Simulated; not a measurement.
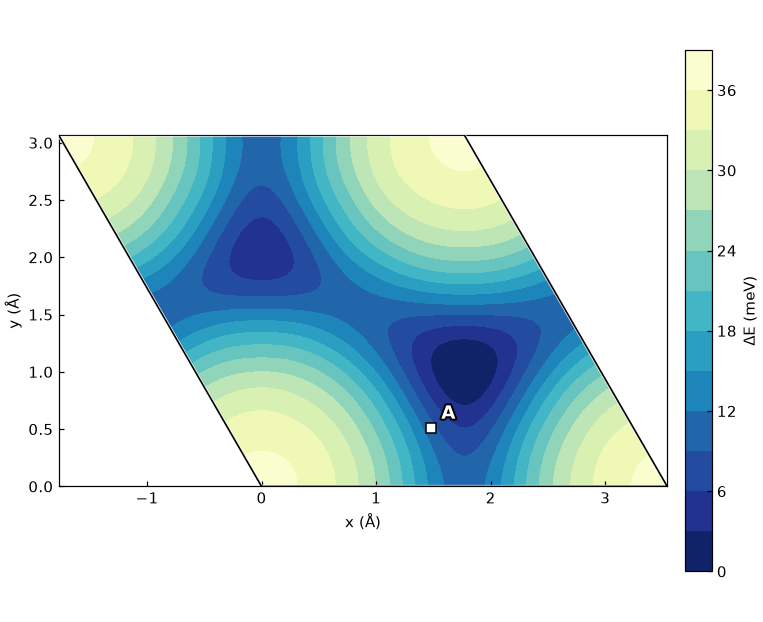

N₂ on a two-dimensional sheet of PtS₂ (1T type) (3 atoms of substrate and one adsorbate in a 1 × 1 cell). N2 is moved over the surface cell; relaxed at each place: the height of the adsorbate's atoms and the top layer of the substrate; the origin of the map has the adsorbate above S3. Places are given modulo a cell vector. The map is drawn in real space over the plane of the surface. The scan uses a 6 × 6 grid; 10 points were computed and 26 follow by symmetry. Energies are in meV, from the lowest grid point. With one adsorbate in each 1 × 1 cell, its nearest image is 3.5 Å away, so neighbouring adsorbates interact. These are results of DFT PBE+D3(BJ), scalar-relativistic, plane waves, PAW, not measurements. Settings: cutoff 420 eV, k-mesh 9×9×1, gaussian smearing 0.05 eV, no spin polarisation.

In the figure: filled contours, the outline of one cell of the plane, the point A. Between grid points the surface is interpolated.

**Is A at rest? If not, where is it pushed?**

A, at (3/6, 1/6) of the cell vectors, is not a stationary point. The computed force is 0.029 eV/Å in the plane, pointing up and right in the picture (components 0.025 and 0.014 eV/Å).

Time and hardware: the run behind this (5 atoms in its input) took 26 min of wall time on one thread of Intel Xeon Platinum 8375C (Ice Lake). Launch command: `dft run input.yaml --threads 1 --pin off --max-ram 3072MiB --backend cpu --events-out ev --progress --plain --runs-dir out`. The host was shared, and the program was a development build.
